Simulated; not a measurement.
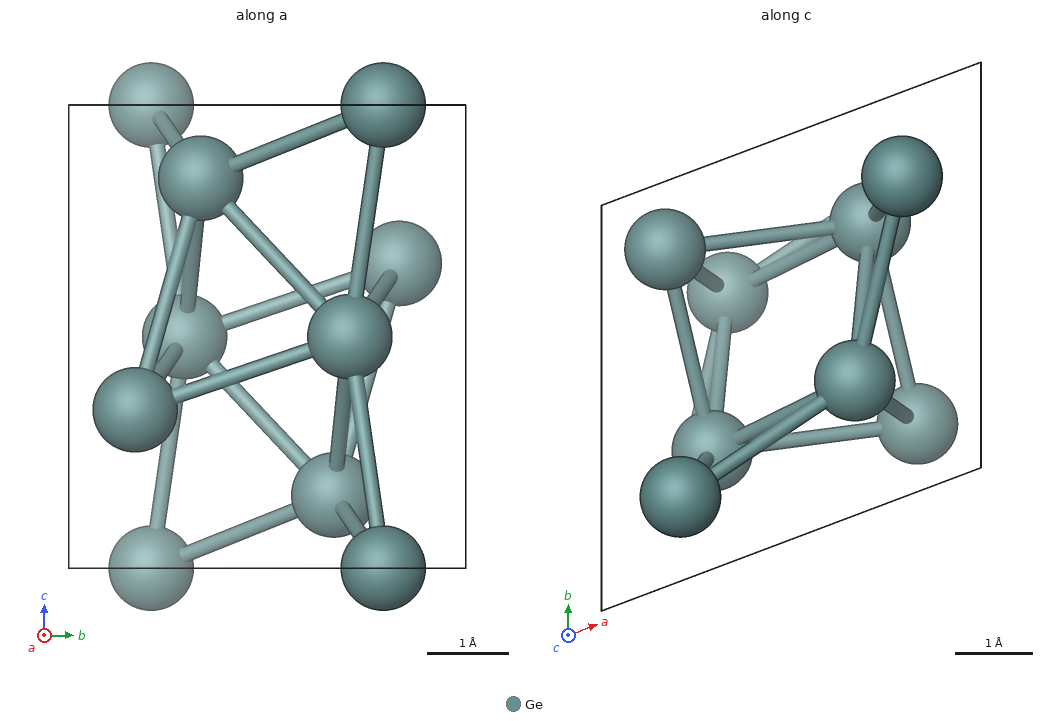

The image is a ball-and-stick drawing of a crystal, viewed along the a axis and along the c axis. Atoms at the boundary of the simulation cell (the box) are drawn once for each face, edge or corner they touch.

Input
```yaml
crystal:
  lattice:
    - [4.33681948, -2.99861268, 0.0]
    - [4.33681948, 2.99861268, 0.0]
    - [0.0, 0.0, 5.75046474]
  atoms:
    - { symbol: Ge, position: [0.29200635, 0.29200635, 0.5] }
    - { symbol: Ge, position: [0.79200635, 0.79200635, 0.0] }
    - { symbol: Ge, position: [0.70799365, 0.70799365, 0.5] }
    - { symbol: Ge, position: [0.20799365, 0.20799365, 0.0] }
    - { symbol: Ge, position: [0.6675954, 0.3324046, 0.84200263] }
    - { symbol: Ge, position: [0.3324046, 0.6675954, 0.15799737] }
    - { symbol: Ge, position: [0.8324046, 0.1675954, 0.34200263] }
    - { symbol: Ge, position: [0.1675954, 0.8324046, 0.65799737] }
basis:
  ecutwfc: 500
kpoints:
  mp_grid: { grid: [8, 8, 6] }
hamiltonian:
  xc: r2scan
scf:
  occupations: { method: gaussian, width: 0.1 }
output:
  forces: true
  stress: true
  eigenvalues: true
  populations: true
  write_density: true
  write_potential: true
  elf: true
  volumetric_format: npy
```
Run as:
```sh
dft run input.yaml --threads 1 --pin off --max-ram 2560MiB --backend cpu --events-out ev --progress --plain --runs-dir out
```

Run with an electronic-structure code, DFT r2SCAN, scalar-relativistic, plane waves, PAW and these settings: a basis cut at 500 eV, 8×8×6 k-mesh, Gaussian smearing of 0.1 eV, no spin polarisation.

### Is it conducting or gapped at this level?

No gap: in this calculation bands cross the Fermi level.

### Would the cell expand or shrink if it could?

The computed pressure is 1.2 GPa (compressed: it would expand). The stress isn't hydrostatic: its largest component is 2.7 GPa in size.

The cell started as a structure listed in the Materials Project. Earlier steps of the study may have refined or changed the cell and positions. The program was used for an electronic-structure calculation on it.

Timing: the r2SCAN single point behind this (8 atoms in its input) needed 2.2 min of wall time on one thread of Intel Xeon at 2.7 GHz, with a peak memory of 1.1 GiB. The host was shared, so the time is rough. The program was a development build.
